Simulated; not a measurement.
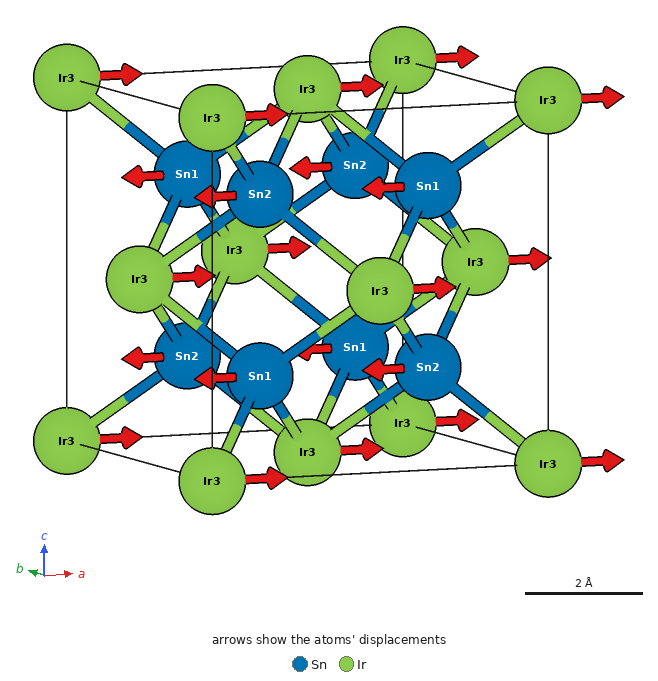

The lowest optical mode of crystalline Sn$_{2}$Ir, space group Fm-3m (No. 225), at the zone centre. The red arrows give the relative displacements of the atoms. A ball-and-stick model of the conventional cell (4 times the calculation's cell), seen slightly off an axis. Lengths and directions refer to the drawn axes.

Level of theory: DFT LDA, scalar-relativistic, plane waves, PAW.

Input file:
```yaml
crystal:
  lattice:
    - [0.0, 3.1529267438, 3.1529267438]
    - [3.1529267438, 0.0, 3.1529267438]
    - [3.1529267438, 3.1529267438, 0.0]
  atoms:
    - { symbol: Sn, position: [0.25, 0.25, 0.25] }
    - { symbol: Sn, position: [0.75, 0.75, 0.75] }
    - { symbol: Ir, position: [0.0, 0.0, 0.0] }
basis:
  ecutwfc: 420
kpoints:
  mp_grid: { grid: [12, 12, 12] }
hamiltonian:
  xc: lda
scf:
  occupations: { method: fermi_dirac, width: 0.15 }
output:
  eigenvalues: true
phonons:
  method: dfpt
  eigenvectors: true
```

Launched with:
```bash
dft run input.yaml --threads 1 --pin off --max-ram 3072MiB --backend cpu --events-out ev --progress --plain --runs-dir out
```

The frequencies depend somewhat on the k-mesh and the smearing.

Q: Is this crystal at a minimum with respect to the drawn distortion?

A: Yes: this softest mode has a real frequency, and so have all others here. That speaks for this wave vector alone: the rest of the zone isn't judged here. This is the T₁u mode (triply degenerate; one member of the set is drawn) at 18.3 meV, the lowest optical level, infrared-active by symmetry. The Ir sublattice moves against the Sn sublattice, along a; the kinetic energy is shared as Ir 55 %, Sn 45 %. In this calculation the crystal has no gap, so free carriers would screen its infrared response.

Time and hardware: a run of the LDA phonon calculation behind this needed 80 s (wall time) on one thread of Arm Neoverse V2, with a peak memory of 1.1 GiB. The host was shared, so the time is rough. The program was a development build.
